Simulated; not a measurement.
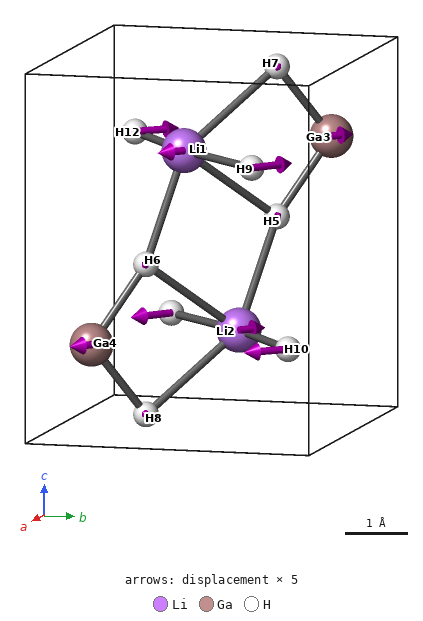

This is a relaxation of solid LiGaH$_{4}$ (built on the database structure type). The starting structure is drawn; purple arrows show the displacements (the part carried along by the change of the cell is left out), 5 times their true length.

A ball-and-stick model of the cell of the calculation, seen slightly off an axis.

The calculation used an electronic-structure code, DFT, PBEsol, plane waves, PAW.

Input
```yaml
crystal:
  lattice:
    - [3.21235191, -3.46443342, 0.0]
    - [3.21235191, 3.46443342, 0.0]
    - [0.0, 0.0, 6.08969027]
  atoms:
    - { symbol: Li, position: [0.57367085, 0.42632915, 0.75] }
    - { symbol: Li, position: [0.42632915, 0.57367085, 0.25] }
    - { symbol: Ga, position: [0.17772604, 0.82227396, 0.75] }
    - { symbol: Ga, position: [0.82227396, 0.17772604, 0.25] }
    - { symbol: H, position: [0.32416448, 0.67583552, 0.54722809] }
    - { symbol: H, position: [0.67583552, 0.32416448, 0.45277191] }
    - { symbol: H, position: [0.32416448, 0.67583552, 0.95277191] }
    - { symbol: H, position: [0.67583552, 0.32416448, 0.04722809] }
    - { symbol: H, position: [0.84836367, 0.7504924, 0.75] }
    - { symbol: H, position: [0.7504924, 0.84836367, 0.25] }
    - { symbol: H, position: [0.15163633, 0.2495076, 0.25] }
    - { symbol: H, position: [0.2495076, 0.15163633, 0.75] }
kpoints:
  mp_grid: { grid: [4, 4, 4] }
hamiltonian:
  xc: pbesol
scf:
  occupations: { method: fermi_dirac, width: 0.03 }
relax:
  f_tol: 0.01
  cell: {}
  max_steps: 120
```

Run as
```bash
dft run input.yaml --threads 4 --pin off --max-ram 4608MiB --backend cpu --events-out ev --progress --plain --runs-dir out
```

Question: Which element moves most?

Answer: Hydrogen: up to 0.16 Å, against 0.10 Å for lithium.

Question: What happened in the run?

Answer: The largest moves relative to the cell, 0.16 Å, are those of H9, H10, H11 and H12. H12 goes along [−1 1 0]. Largest moves by element: H 0.16 Å, Li 0.10 Å, Ga 0.08 Å. The drawn cell changes as follows: a = b 4.725 → 4.546 Å (−3.8 %), c 6.090 → 6.159 Å (+1.1 %), γ 94.3° → 90.9°; the volume changes by −6.1 %. Some distances before and after: Li1–H6 1.944 → 1.927 Å, Ga3–H12 1.567 → 1.580 Å, Li1–H12 1.931 → 1.943 Å, Ga3–H5 1.598 → 1.604 Å. Bond angles that change, for instance: H9–Li1–H12 169.8° → 155.2°, H6–Li1–H8 137.3° → 145.1°, Li1–H12–Ga3 140.2° → 132.4°. The space group stays Cmcm (No. 63). Over 6 accepted moves (9 points after the start) the energy falls by 28.0 meV per cell of the calculation. The largest force component goes from 0.1 to 0.0012 eV/Å. The pressure goes from 0.19 to 0.00 GPa. The line search rejected the trial step at point 4 of the run, counted from 0. At 2 points the geometry stayed and the basis and grid were re-selected for the new cell (energy shift of 4.2 meV per cell of the calculation at most each time). The run took 11 s on 4 threads of Arm Neoverse V2, with other jobs on the host, peak memory 0.48 GiB.
